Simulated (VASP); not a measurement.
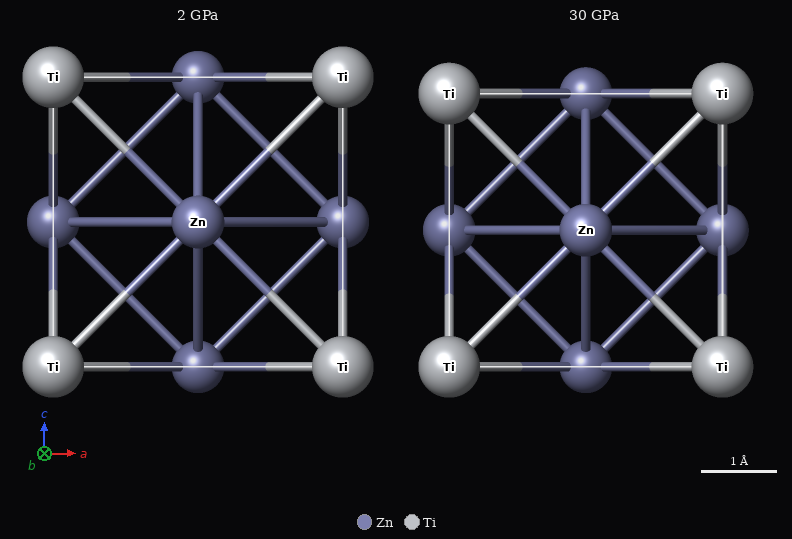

Solid TiZn$_{3}$ (set up in Pm-3m), relaxed (cell and atoms) at several target pressures. The picture shows the first and the last member. A ball-and-stick model of the cell of the calculation, seen along the b axis.

Computed with VASP 6.6.1: PBE, VASP PAW PBE potentials, recommended. Settings: plane-wave cutoff 600 eV; k-point mesh 5 × 5 × 5; occupations fermi-dirac; smearing width 0.05 eV; no spin polarisation.

```
pressure (GPa)  volume (Å³/atom)  a (Å)
             2            14.837  3.901
             5                 ?      ?
            10            13.922  3.819
            20            13.096  3.742
            30            12.467  3.681
```

One row is withheld. What does the calculation give there?

Answer. A parabola through three neighbouring rows (2, 10, 20) gives, with Lagrange weights, (0.5208)(14.837) + (0.5625)(13.922) + (−0.0833)(13.096) = 14.467 Å³/atom. The calculation gives 14.456 Å³/atom (a = 3.867 Å). The estimate is 0.011 Å³/atom too high. From the first member to the last: Zn–Zn 2.758 → 2.603 Å, Ti–Zn 2.758 → 2.603 Å.

The whole series:

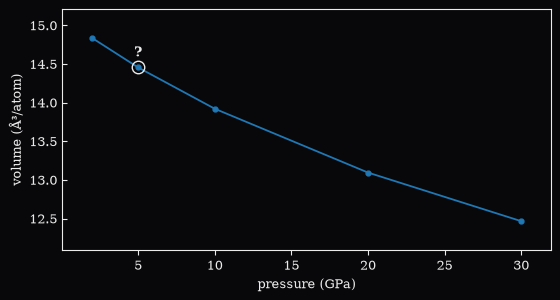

Cost: 5 timed runs behind this (PBE cell relaxation; inputs of 4 atoms) needed 29 to 69 s of wall time each (median 32 s), on one MPI rank of Intel Xeon Platinum 8488C (Sapphire Rapids). Launch command: `mpirun -np 1 vasp_std > vasp.out`. The hosts were shared with other jobs.
